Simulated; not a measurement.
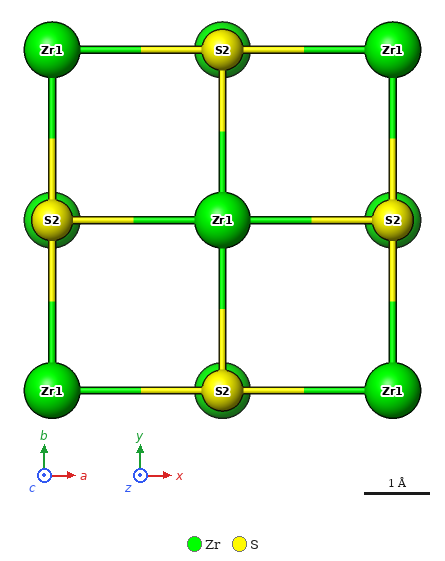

A crystal of ZrS (Fm-3m): the cell is strained along x and oppositely along y, with the atoms kept at their fractional coordinates. x, y and z are the Cartesian axes of the input. The picture shows the reference cell. Style: ball-and-stick. Shown: the conventional cell (4 times the calculation's cell), along the c axis. Lengths and directions refer to the drawn axes.

Theory: DFT r2SCAN, scalar-relativistic, plane waves, PAW. (plane-wave cutoff 500 eV; k-point mesh 16 × 16 × 16; occupations gaussian; smearing width 0.15 eV; no spin polarisation). Energies (free energies at the smearing named) are counted from the cell as listed in its source, which wasn't relaxed.

Input
```yaml
crystal:
  lattice:
    - [0.0, 2.625, 2.625]
    - [2.625, 0.0, 2.625]
    - [2.625, 2.625, 0.0]
  atoms:
    - { symbol: Zr, position: [0.0, 0.0, 0.0] }
    - { symbol: S, position: [0.5, 0.5, 0.5] }
basis:
  ecutwfc: 500
kpoints:
  mp_grid: { grid: [16, 16, 16] }
hamiltonian:
  xc: r2scan
scf:
  occupations: { method: gaussian, width: 0.15 }
output:
  forces: true
  stress: true
  eigenvalues: true
  write_density: true
  write_potential: true
  elf: true
  volumetric_format: npy
```

Launched with:
```bash
dft run input.yaml --threads 1 --pin off --max-ram 2560MiB --backend cpu --events-out ev --progress --plain --runs-dir out
```

Predict the energy profile (the strain: −0.0200, −0.0150, −0.0100, −0.0050, 0.0000, 0.0025, 0.0050, 0.0075, 0.0100, 0.0125, 0.0150, 0.0175, 0.0200).

| strain | E − E(ref) (meV/atom) |
| --- | --- |
| −0.0200 | 11.8 |
| −0.0150 | 6.6 |
| −0.0100 | 2.9 |
| −0.0050 | 0.7 |
| 0.0000 | 0.0 |
| 0.0025 | 0.2 |
| 0.0050 | 0.7 |
| 0.0075 | 1.6 |
| 0.0100 | 2.9 |
| 0.0125 | 4.5 |
| 0.0150 | 6.6 |
| 0.0175 | 9.0 |
| 0.0200 | 11.8 |

Points that are alike by symmetry were computed once.

The lowest computed point lies at the strain 0.00 (0.0 meV/atom). The end points stand at 11.8 meV/atom (−0.02) and 11.8 meV/atom (0.02). The unrelaxed reference is under a pressure of −2.0 GPa. The distortion takes the space group from Fm-3m to Fmmm. At the strain −0.02 the cell of the drawing goes a 5.250 → 5.145 Å, b 5.250 → 5.355 Å.

The computed profile (hollow markers are points alike by symmetry):

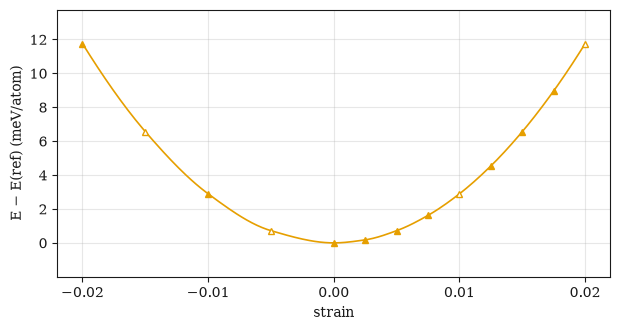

Time and hardware: 9 of the runs behind this (r2SCAN single point; inputs of 2 atoms) took 21 to 46 s of wall time each (median 22 s), on one thread of AMD EPYC (Zen 3) or Intel Xeon 6975P-C (Granite Rapids). The hosts were shared, and the program was a development build.
